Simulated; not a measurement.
TiSi2: several calculations on one system

**1. Relaxation**

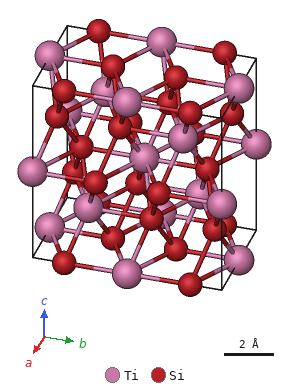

This is the input geometry for a relaxation of a crystal of TiSi₂ (set up in Fddd). A ball-and-stick model of the conventional cell (4 times the calculation's cell), seen from a free direction. Lengths and directions refer to the drawn axes.

All numbers below come from an electronic-structure code, DFT PBEsol, scalar-relativistic, plane waves, PAW.

Input
```yaml
crystal:
  lattice:
    - [0.0, 4.118, 4.2615]
    - [2.3865, 0.0, 4.2615]
    - [2.3865, 4.118, 0.0]
  atoms:
    - { symbol: Ti, position: [0.75, 0.75, 0.75] }
    - { symbol: Ti, position: [0.5, 0.5, 0.5] }
    - { symbol: Si, position: [0.083, 0.417, 0.083] }
    - { symbol: Si, position: [0.417, 0.083, 0.417] }
    - { symbol: Si, position: [0.167, 0.833, 0.167] }
    - { symbol: Si, position: [0.833, 0.167, 0.833] }
basis:
  ecutwfc: 420
kpoints:
  mp_grid: { grid: [10, 10, 10] }
hamiltonian:
  xc: pbesol
scf:
  occupations: { method: gaussian, width: 0.1 }
output:
  forces: true
  stress: true
  eigenvalues: true
relax:
  adjacent_minimum: "off"
  f_tol: 0.005
  max_steps: 80
  cell: { stress_tol: 0.05 }
```

Launched with:
```bash
dft run input.yaml --threads 1 --pin off --max-ram 2560MiB --backend cpu --events-out ev --progress --plain --runs-dir out
```

**What does the optimiser find from here?**

The largest moves relative to the cell, 0.026 Å, are those of Si3, Si4, Si5 and Si6. Si5 goes along −b. Ti stays in place. Cell: a 4.773 → 4.762 Å (−0.2 %), b 8.236 → 8.182 Å (−0.7 %), c 8.523 → 8.496 Å (−0.3 %). Volume −1.2 %. Some distances before and after: Ti1–Si3 2.754 → 2.732 Å, Si3–Si5 2.538 → 2.516 Å, Ti1–Ti2 3.194 → 3.180 Å, Ti1–Si3 (another image) 2.743 → 2.751 Å. The space group stays Fddd (No. 70). Over 5 accepted moves (6 points after the start) the energy falls by 2.6 meV per atom. Largest force component: 0.17 eV/Å at the start, under 0.0001 eV/Å at the end. Pressure: −1.76 GPa at the start and 0.00 GPa at the end. At 1 point the geometry stayed and the basis and grid were re-selected for the new cell (energy shift of less than 0.05 meV per atom at most each time).

**2. Relaxation**

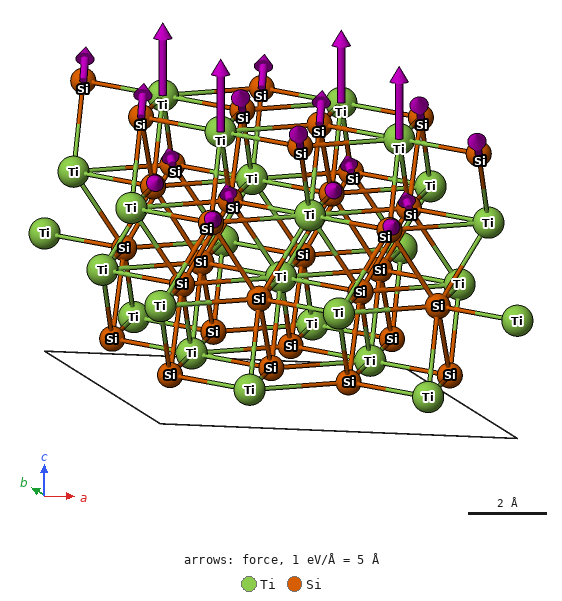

Starting geometry of a slab of composition TiSi2 (cut from the Fddd phase) with the computed forces as purple arrows. Style: ball-and-stick. Shown: the 2 × 2 repeat of the cell, outlined in the plane, without the vacuum, slightly off an axis.

Case: clean slab, lower half held. The slab is the (0 0 1) face of TiSi2. 6 atoms are held fixed.

All numbers below come from an electronic-structure code, DFT PBE+D3(BJ), scalar-relativistic, plane waves, PAW.

The input:
```yaml
crystal:
  lattice:
    - [4.7035829147, 0.0, 0.0]
    - [-2.3206826713, 4.0912252657, 0.0]
    - [0.0, 0.0, 23.3460958388]
  atoms:
    - { symbol: Ti, position: [0.5, 0.0, 0.3640865718] }
    - { symbol: Si, position: [0.1634549967, 0.3365450033, 0.3640865718] }
    - { symbol: Si, position: [0.8365450033, 0.6634549967, 0.3640865718] }
    - { symbol: Ti, position: [0.0, 0.0, 0.4546955239] }
    - { symbol: Si, position: [0.3365450033, 0.6634549967, 0.4546955239] }
    - { symbol: Si, position: [0.6634549967, 0.3365450033, 0.4546955239] }
    - { symbol: Ti, position: [0.0, 0.5, 0.5453044761] }
    - { symbol: Si, position: [0.6634549967, 0.8365450033, 0.5453044761] }
    - { symbol: Si, position: [0.3365450033, 0.1634549967, 0.5453044761] }
    - { symbol: Ti, position: [0.5, 0.5, 0.6359134282] }
    - { symbol: Si, position: [0.8365450033, 0.1634549967, 0.6359134282] }
    - { symbol: Si, position: [0.1634549967, 0.8365450033, 0.6359134282] }
basis:
  ecutwfc: 420
kpoints:
  mp_grid: { grid: [7, 7, 1] }
hamiltonian:
  xc: pbe
  dispersion: d3bj
scf:
  occupations: { method: gaussian, width: 0.1 }
output:
  forces: true
  eigenvalues: true
  write_density: true
  write_potential: true
  elf: true
  volumetric_format: npy
relax:
  adjacent_minimum: "off"
  f_tol: 0.03
  max_steps: 70
  constraints: [{ sites: [0, 1, 2, 3, 4, 5] }]
efield:
  axis: 3
  dipole_correction: true
  ramp_width: 0.04
```

Command:
```bash
dft run input.yaml --threads 4 --pin off --max-ram 10240MiB --backend cpu --events-out ev --progress --plain --runs-dir out
```

### Is this structure relaxed? If not, where do the atoms go?

It isn't relaxed: the largest force vector, on Ti10, is 0.39 eV/Å. The final displacements follow the starting forces only in part (cosine between the two patterns 0.82). The energy falls by 29.0 meV per cell of the calculation in 2 geometry steps. Largest force component left free by the constraints: 0.39 eV/Å at the start, 0.026 eV/Å at the end. The largest move is that of Ti10, 0.080 Å along the normal (+c). By element the largest moves are Ti 0.080 Å, Si 0.060 Å. The lattice vectors keep their values. Near-neighbour distances that change, for instance: Si8–Ti10 2.524 → 2.564 Å, Ti7–Ti10 3.163 → 3.195 Å, Si5–Si8 2.503 → 2.533 Å, Si5–Ti7 2.524 → 2.551 Å.

**3. A change**

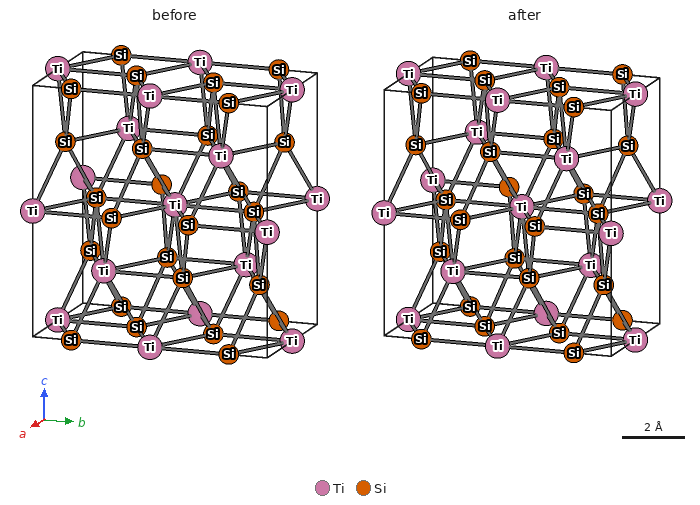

Left: solid TiSi$_{2}$ (set up in Fddd). Right: the same structure after one change, at the same scale. Style: ball-and-stick. Shown: the conventional cell (4 times the calculation's cell), slightly off an axis. Lengths and directions refer to the drawn axes.

Theory: DFT PBEsol, scalar-relativistic, plane waves, PAW. Settings: plane-wave cutoff 420 eV; k-point mesh 10 × 10 × 10; occupations gaussian; smearing width 0.1 eV; no spin polarisation.

The crystal is put under a hydrostatic pressure of 15 GPa. Cell and atoms are relaxed at that pressure.

### How do the computed properties respond?

Energy change: +47.8 meV per atom. Pressure: 0.0 GPa before, 15.0 GPa after. The volume changes by −8.0 %, with a 4.762 → 4.627 Å (−2.8 %), b 8.182 → 7.921 Å (−3.2 %), c 8.496 → 8.311 Å (−2.2 %). No atom moves by more than 0.005 Å relative to the cell. Near-neighbour distances before and after: Si–Ti 2.751 → 2.660 Å, Si–Ti 2.732 → 2.654 Å, Si–Ti 2.535 → 2.473 Å, Si–Si 2.516 → 2.458 Å. The space group stays Fddd (No. 70).

**4. Series**

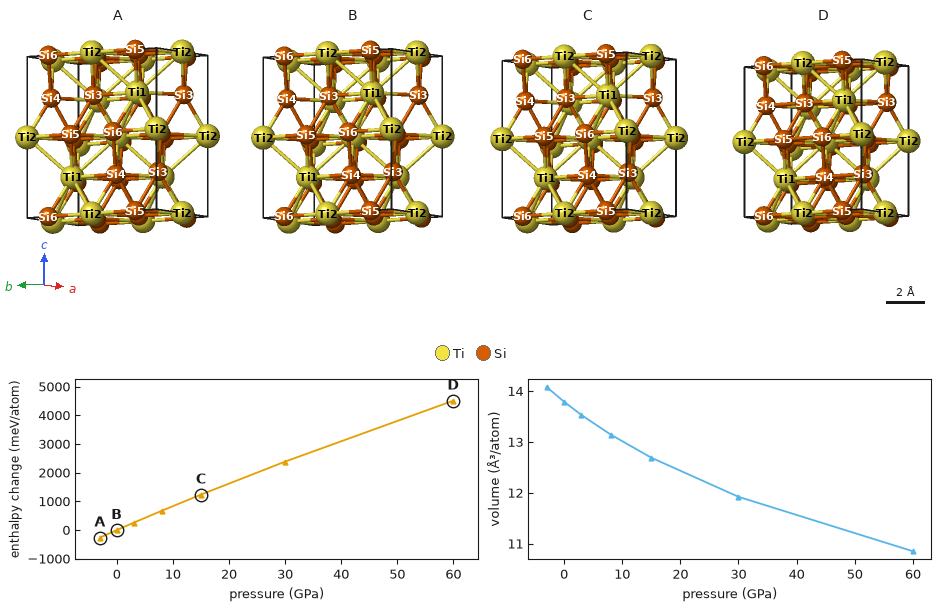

Members of a series of calculations on crystalline TiSi₂ (set up in Fddd), marked on the first curve. A ball-and-stick model of the conventional cell (4 times the calculation's cell), seen from a free direction. Lengths and directions refer to the drawn axes.

These are results of an electronic-structure code, DFT PBEsol, scalar-relativistic, plane waves, PAW, not measurements. (plane-wave cutoff 420 eV; k-point mesh 10 × 10 × 10; occupations gaussian; smearing width 0.1 eV; no spin polarisation)

> Describe the series.

The structure is relaxed at several pressures. A (pressure −3.0 GPa): enthalpy change −261 meV/atom, volume 14.08 Å³ per atom. B (pressure 0.0 GPa): enthalpy change 0.0 meV/atom, volume 13.79 Å³ per atom. C (pressure 15.0 GPa): enthalpy change 1236 meV/atom, volume 12.69 Å³ per atom. D (pressure 60.0 GPa): enthalpy change 4512 meV/atom, volume 10.85 Å³ per atom. The rest compares A with D. The drawn cell changes as follows: a 4.795 → 4.389 Å (−8.5 %), b 8.251 → 7.463 Å (−9.5 %), c 8.542 → 7.952 Å (−6.9 %); the volume changes by −22.9 %. Near-neighbour distances before and after: Si–Ti 2.774 → 2.501 Å, Ti–Ti 3.202 → 2.939 Å, Si–Si 2.788 → 2.536 Å.

Timing: 8 of the runs behind this (inputs of 6 to 12 atoms) took 40 s to 2.9 min of wall time each (median 65 s), on 1 to 4 threads of Intel Xeon Platinum 8375C (Ice Lake) or Intel Xeon Platinum 8488C (Sapphire Rapids). Of these: PBE+D3(BJ) relaxation (12 atoms), 40 s on 4 threads; PBEsol cell relaxation (6 atoms), 2.9 min on one thread. Each time covers all that its run computed. The hosts were shared, and the program was a development build.
